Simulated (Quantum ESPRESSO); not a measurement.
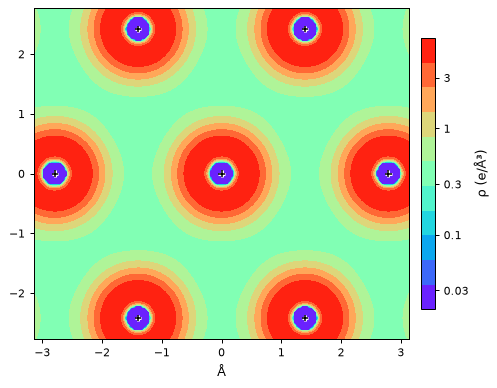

The valence pseudo-density on a plane through atoms (crosses mark nuclei in the plane).

Computed with Kohn-Sham DFT of a periodic cell, PBE, SSSP 1.3 efficiency PBE (Quantum ESPRESSO 7.5).

Candidates:
A. BiTe, a = 6.47 Å, b = 6.47 Å, c = 6.47 Å, α = 90.00°, β = 90.00°, γ = 90.00°. Space group Fm-3m.
B. TiH2, a = 3.19 Å, b = 3.19 Å, c = 4.27 Å, α = 90.00°, β = 90.00°, γ = 90.00°. Space group I4/mmm.
C. Re, a = 3.95 Å, b = 3.95 Å, c = 3.95 Å, α = 90.00°, β = 90.00°, γ = 90.00°. Space group Fm-3m; computed pressure about −9 GPa in this cell.

Q: Which candidate gave the map?

A: Candidate C: Re on the (111) plane of the conventional cell, which holds Re. Re–Re (2.79 Å): ρ at the midpoint is about 0.41 e/Å³.

Run times: 3 timed runs behind this (PBE single point) took 23 to 29 s of wall time each, on one thread of Intel Xeon 6975P-C (Granite Rapids) or Intel Xeon Platinum 8488C (Sapphire Rapids). The hosts were shared with other jobs.
